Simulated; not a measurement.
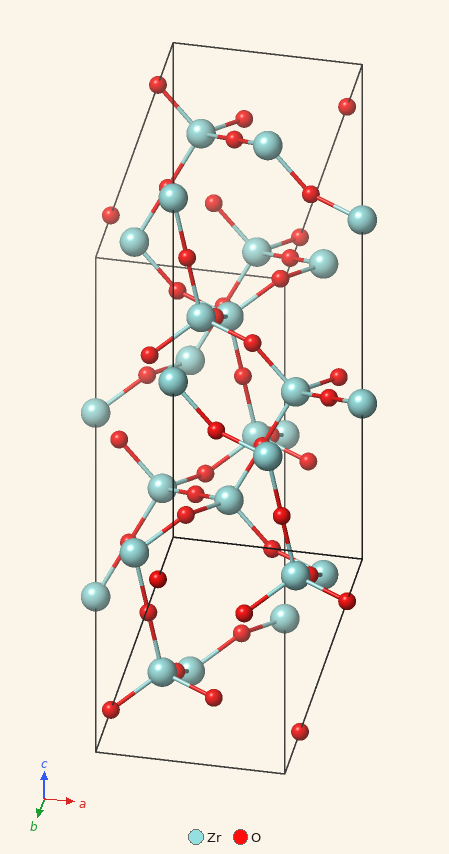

Structure drawing (ball-and-stick), viewed from a general direction. Thin lines show the conventional unit cell, with boundary atoms drawn in all their periodic places. Cell: a = 5.755 Å, b = 11.531 Å, c = 17.893 Å, α = 90.00°, β = 90.00°, γ = 90.00°.

- Its composition is ZrO₂.
- The atoms follow space group Fddd (No. 70); the Bravais lattice is face-centred orthorhombic.
- The cell has 48 atoms, namely 16 Zr, 32 O.
- Zr is linked to four O in a tetrahedral arrangement at about 1.9 Å. The neighbours of O are two Zr at about 1.9 Å. Some metal-metal contacts may not be counted.
- The bonds build a three-dimensional framework.

The structure was taken from a structure listed in the Materials Project, with elements exchanged, so it need not be a known form of the compound. Earlier steps of the study, as a rule a relaxation of our own, may have changed the cell and positions, so they can lie some per cent off the listed ones. The program was used for an electronic-structure calculation on it.

Time and hardware: the run behind this (12 atoms in its input, 2 SCF iterations) needed 57 s of wall time on 2 threads of Intel Xeon Platinum 8488C (Sapphire Rapids), with a peak memory of 0.94 GiB. The host was shared with other jobs. The program was a development build.
